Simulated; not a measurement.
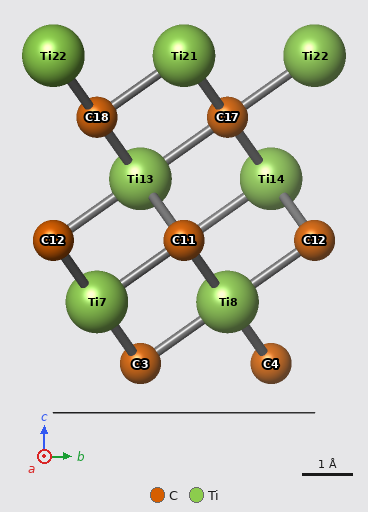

Starting structure of a slab of composition TiC (cut from the Fm-3m phase). A ball-and-stick model of the cell of the calculation, outlined in the plane, without the vacuum, seen along the a axis.

Case: clean slab, lower half held. The slab is the (1 1 1) face of TiC. 12 atoms are held fixed.

These are results of an electronic-structure code, DFT PBE, scalar-relativistic, plane waves, PAW, not measurements.

Input
```yaml
crystal:
  lattice:
    - [6.1276785403, 0.0, 0.0]
    - [-3.0638392701, 5.3067252821, 0.0]
    - [0.0, 0.0, 23.2540357214]
  atoms:
    - { symbol: C, position: [0.1666666667, 0.3333333333, 0.3655279497] }
    - { symbol: C, position: [0.1666666667, 0.8333333333, 0.3655279497] }
    - { symbol: C, position: [0.6666666667, 0.3333333333, 0.3655279497] }
    - { symbol: C, position: [0.6666666667, 0.8333333333, 0.3655279497] }
    - { symbol: Ti, position: [0.3333333333, 0.1666666667, 0.4193167698] }
    - { symbol: Ti, position: [0.3333333333, 0.6666666667, 0.4193167698] }
    - { symbol: Ti, position: [0.8333333333, 0.1666666667, 0.4193167698] }
    - { symbol: Ti, position: [0.8333333333, 0.6666666667, 0.4193167698] }
    - { symbol: C, position: [0.5, 0.5, 0.4731055899] }
    - { symbol: C, position: [0.5, 0.0, 0.4731055899] }
    - { symbol: C, position: [0.0, 0.5, 0.4731055899] }
    - { symbol: C, position: [0.0, 0.0, 0.4731055899] }
    - { symbol: Ti, position: [0.6666666667, 0.3333333333, 0.5268944101] }
    - { symbol: Ti, position: [0.6666666667, 0.8333333333, 0.5268944101] }
    - { symbol: Ti, position: [0.1666666667, 0.3333333333, 0.5268944101] }
    - { symbol: Ti, position: [0.1666666667, 0.8333333333, 0.5268944101] }
    - { symbol: C, position: [0.8333333333, 0.6666666667, 0.5806832302] }
    - { symbol: C, position: [0.8333333333, 0.1666666667, 0.5806832302] }
    - { symbol: C, position: [0.3333333333, 0.6666666667, 0.5806832302] }
    - { symbol: C, position: [0.3333333333, 0.1666666667, 0.5806832302] }
    - { symbol: Ti, position: [0.0, 0.5, 0.6344720503] }
    - { symbol: Ti, position: [0.0, 0.0, 0.6344720503] }
    - { symbol: Ti, position: [0.5, 0.5, 0.6344720503] }
    - { symbol: Ti, position: [0.5, 0.0, 0.6344720503] }
basis:
  ecutwfc: 420
kpoints:
  mp_grid: { grid: [6, 6, 1] }
hamiltonian:
  xc: pbe
scf:
  occupations: { method: gaussian, width: 0.1 }
output:
  forces: true
  eigenvalues: true
relax:
  adjacent_minimum: "off"
  f_tol: 0.03
  max_steps: 70
  constraints: [{ sites: [0, 1, 2, 3, 4, 5, 6, 7, 8, 9, 10, 11] }]
efield:
  axis: 3
  dipole_correction: true
  ramp_width: 0.04
```

Command:
```bash
dft run input.yaml --threads 4 --pin off --max-ram 10240MiB --backend cpu --events-out ev --progress --plain --runs-dir out
```

**Where does the constrained relaxation end?**

Over 3 accepted moves (4 points after the start) the energy falls by 0.794 eV per cell of the calculation. Largest force component left free by the constraints: 1.8 eV/Å at the start, 0.014 eV/Å at the end. 1 step only repeated the SCF at the same geometry. The largest moves, 0.14 Å, are those of Ti21, Ti22, Ti23 and Ti24. Ti21 goes along the normal (−c). Largest moves by element: Ti 0.14 Å, C 0.08 Å. The lattice vectors keep their values. Some distances before and after: C17–Ti21 2.166 → 2.047 Å, Ti13–Ti21 3.064 → 2.978 Å, Ti13–C17 2.166 → 2.234 Å, Ti5–Ti13 3.064 → 3.035 Å. Bond angles that change, for instance: Ti13–C20–Ti22 180.0° → 172.6°, C17–Ti21–C18 90.0° → 96.9°, Ti22–C20–Ti23 90.0° → 96.9°. Cost: 75 s on 4 threads of Arm Neoverse V2, with other jobs on the host, peak memory 2 GiB.

The end point in the same view:

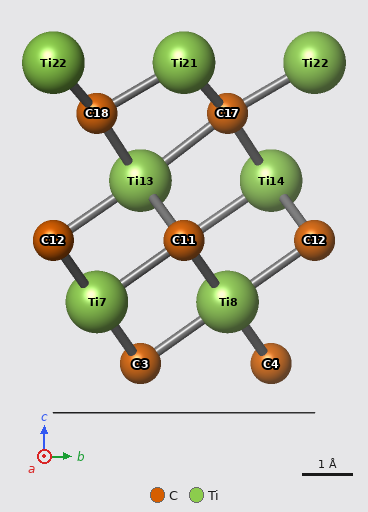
